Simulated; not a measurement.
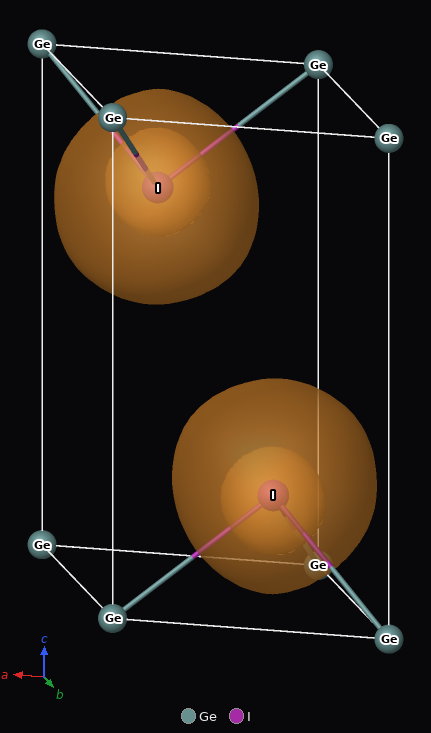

Figure 1: GeI2. Isosurface of the ELF at 0.6 (orange), seen at an oblique angle. Only the valence region is drawn (cores and ρ < 0.01 e/Å³ removed). Sticks mark near contacts.

Space group P-3m1; not relaxed (largest force 0.3 eV/Å); computed pressure about −2 GPa in this cell.

Level of theory: DFT LDA, scalar-relativistic, plane waves, PAW.

```
CELL_PARAMETERS angstrom
4.30287 0.00000 0.00000
-2.15143 3.72639 0.00000
0.00000 0.00000 7.78118
ATOMIC_POSITIONS crystal
Ge 0.00000 0.00000 0.00000
I 0.33333 0.66667 0.22395
I 0.66667 0.33333 0.77605
```

Q: Identify the bonds, lone pairs and shells in this picture.

A: At this value the surface marks out two regions wrapped around I (the valence shell of each), counted in one cell of 3 atoms. Regions shared between cells count once. Along the contacts the grid gives the following. Ge–I (3.03 Å): the ELF is about 0.50 at the midpoint and 0.40 at its lowest between the atoms.

The LDA single point behind this (3 atoms in its input) took 54 s (wall time) on one thread of Arm Neoverse V2. The command was `dft run input.yaml --threads 1 --pin off --max-ram 2560MiB --backend cpu --events-out ev --progress --plain --runs-dir out`. The host was shared with other jobs. The program was a development build.
